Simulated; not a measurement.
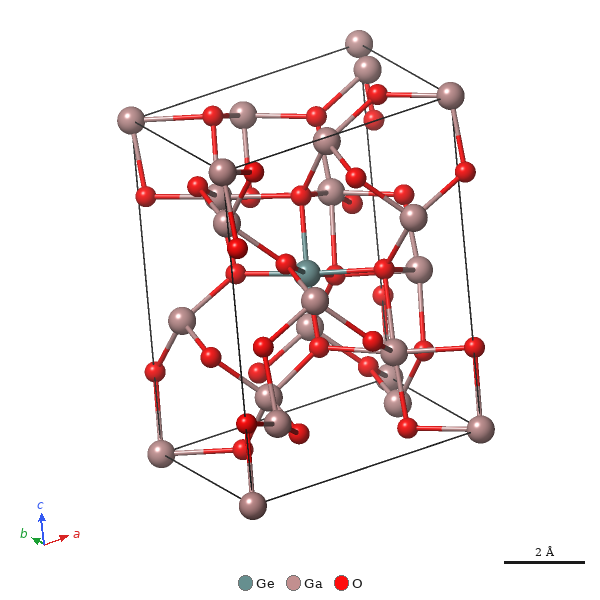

Ball-and-stick representation of a periodic structure, projected slightly off an axis. One supercell is outlined, and atoms on its boundary appear in each equivalent place. The host is Ga₂O₃, in a cell of 40 sites, and the cell carries a charge of +1.

> Spot the defect.

Germanium on a gallium site (a substitutional impurity). It is bonded to six O in a distorted octahedral arrangement at about 1.9 to 2.0 Å.

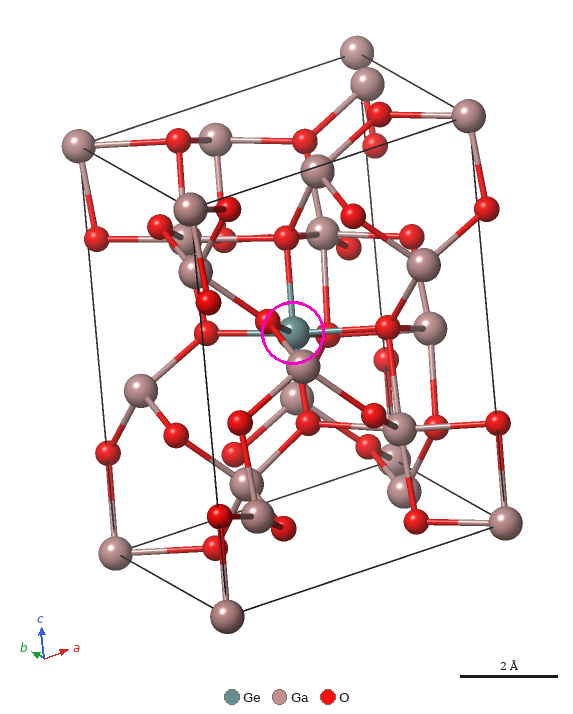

The same cell with a ring at the defect's site.

The atoms were relaxed in the host's cell with DFT PBE, scalar-relativistic, plane waves, PAW.

Timing: the PBE relaxation behind this took 40 s of wall time on 8 threads of Intel Xeon Platinum 8259CL (Skylake/Cascade Lake). Shared machine; development build.
